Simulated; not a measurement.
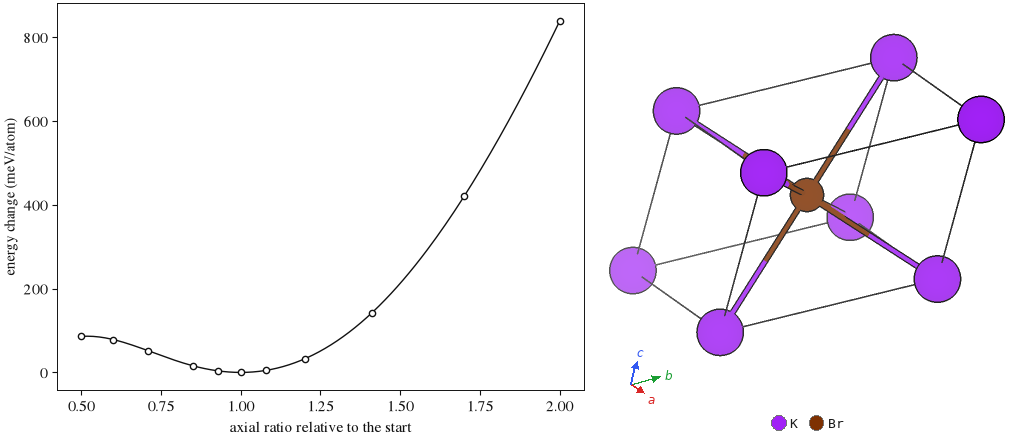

Method: deformation of a crystal at fixed volume, lengths along the axis scaled against those across it, fractional coordinates fixed, by plane-wave density functional theory with PAW datasets, free energies less that of the undisturbed cell; scalar-relativistic. Level: PBEsol, no spin polarisation.

wave cutoff 420 eV; k mesh 8×8×8; occupations Gaussian; smearing width 0.05 eV; k shift (0, 0, 0) (mesh steps); start as given; path trigonal; axis direction (0.5774, 0.5774, 0.5774) (Cartesian unit vector).

Starting cell:
```xyz
2
Lattice="0.0000 3.2925 3.2925 3.2925 0.0000 3.2925 3.2925 3.2925 0.0000" Properties=species:S:1:pos:R:3 pbc="T T T"
K     0.0000    0.0000    0.0000
Br    3.2925    3.2925    3.2925
```

**Figure.** Energy change against relative axial ratio for KBr, space group Fm-3m (No. 225). The cell is drawn beside the plot.

The energy change is 86 meV/atom at relative axial ratio 0.50 and 839 meV/atom at 2.00; the lowest computed point is at relative axial ratio 1.00 (0 meV/atom), in a single well.

Caveats: gap closes along the scan on a mesh chosen for the insulator; reference crystal is not relaxed.

Cost: 11 of the runs behind this (PBEsol single point; inputs of 2 atoms) took 1.6 to 3.8 s of wall time each (median 3 s), on one thread (processor not recorded). The program was a development build.
